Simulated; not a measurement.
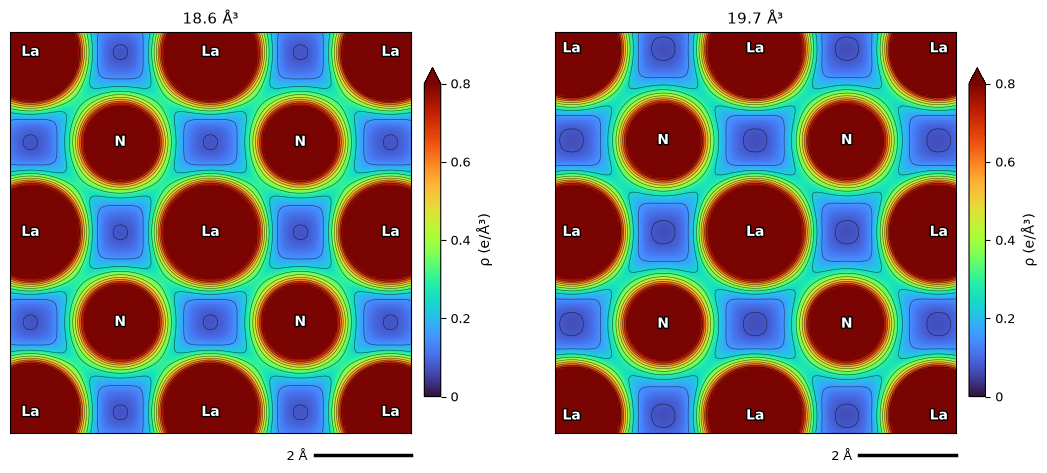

LaN. The valence electron density of cells scaled evenly to different volumes (given per atom above each panel), on the (110) plane of each (indices in the axes of the cell below), at one length scale and on one colour scale.

A structure from a database of computed crystals, not necessarily the ambient phase.

Theory: DFT, r2SCAN, PAW with the program's default frozen-core files, scalar-relativistic.

In a PAW calculation such maps are meaningful between the atoms, not at the nuclei.

The largest cell:

```xyz
2
Lattice="0.0000 2.7023 2.7023 2.7023 0.0000 2.7023 2.7023 2.7023 0.0000" Properties=species:S:1:pos:R:3 pbc="T T T"
La    0.0000    0.0000    0.0000
N     2.7023    2.7023    2.7023
```

| volume (Å³/atom) | La–N contact in the plane (Å) | ρ at its midpoint (e/Å³) | pressure (GPa) | 
| --- | --- | --- | --- |
| 18.62 | 2.650 | 0.313 | 0.3 | 
| 19.17 | 2.677 | ? | ? | 
| 19.73 | 2.702 | 0.283 | −6.5 | 

What values belong in the row with question marks?

Over the known rows ln ρ falls by 1.94 per Å of La–N distance (the line through the two), which gives 0.297 e/Å³ at 2.677 Å; the calculation gives 0.298 e/Å³. For the pressure, a straight line in volume between the neighbouring rows gives −3.1 GPa; the calculation gives −3.4, lower because pressure rises ever faster on compression.

Cost: 3 timed runs behind this (inputs of 2 atoms) took 7.5 to 16 s of wall time each, on one thread (processor not recorded). Launch command: `dft run input.yaml --threads 1 --pin off --max-ram 2048MiB --backend cpu --events-out ev --progress --plain --runs-dir out`. The program was a development build.
